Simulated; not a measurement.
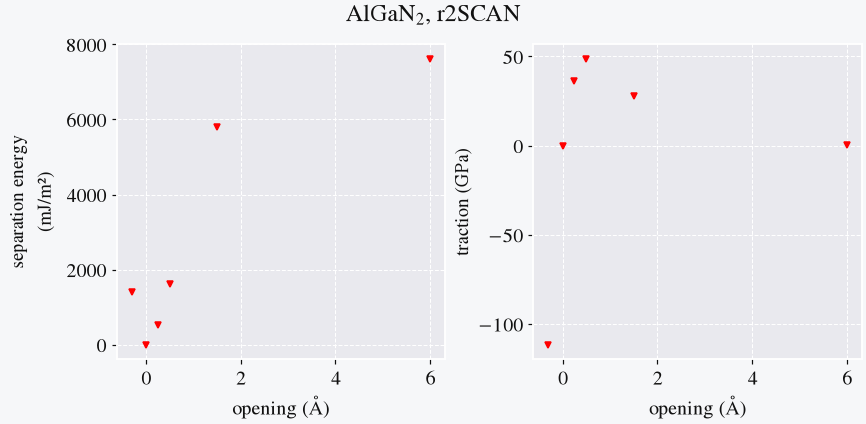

The picture above shows the separation energy and traction against opening for AlGaN₂, space group P3m1 (No. 156).

Structure:
```
CELL_PARAMETERS angstrom
-1.57168 -2.72223 5.09305
1.57168 -2.72223 0.00000
7.85841 2.72223 5.09305
ATOMIC_POSITIONS crystal
Al 0.24948 0.50034 0.47943
Al 0.49948 0.00034 0.22943
Al 0.99948 0.00034 0.72943
Al 0.74948 0.50034 0.97943
Ga 0.95631 0.25135 0.27059
Ga 0.20631 0.75135 0.02059
Ga 0.70631 0.75135 0.52059
Ga 0.45631 0.25135 0.77059
N 0.66749 0.44390 0.17432
N 0.91749 0.94390 0.92432
N 0.41749 0.94390 0.42432
N 0.16749 0.44390 0.67432
N 0.97069 0.68621 0.38650
N 0.22069 0.18621 0.13650
N 0.72069 0.18621 0.63650
N 0.47069 0.68621 0.88650
```

How it was computed, with an electronic-structure code: rigid opening of a crystal across a plane by lengthening cell vector c along the normal, one cut a cell, unrelaxed, by plane-wave density functional theory with PAW datasets, free energies less that of the undisturbed cell; scalar-relativistic. Level: r2SCAN, no spin polarisation.

```csv
setting,value
wave cutoff,500 eV
k mesh,4×7×3
occupations,Gaussian
smearing width,0.05 eV
k shift,"(0, 0, 0) (mesh steps)"
start,relaxed
height of the cut,0 (fraction of cell vector c)
```

The points at opening 1.00 Å, 2.00 Å and 3.00 Å are left out of the plot. What values does the calculation give there?

```tsv
opening (Å)	separation energy (mJ/m²)	traction (GPa)
1.00	4023.2	43
2.00	6814.3	14
3.00	7446.9	2
```

Limits of the calculation: gap closes along the scan on a mesh chosen for the insulator; odd k mesh can miss points on the zone edge.

Time and hardware: 9 of the runs behind this (r2SCAN single point; inputs of 16 atoms) took 40 s to 2 min of wall time each (median 48 s), on 2 threads of AMD EPYC 7R43 (Zen 3). Launch command: `dft run input.yaml --threads 2 --pin off --max-ram 5120MiB --backend cpu --events-out ev --progress --plain --runs-dir out`. The hosts were shared, and the program was a development build.
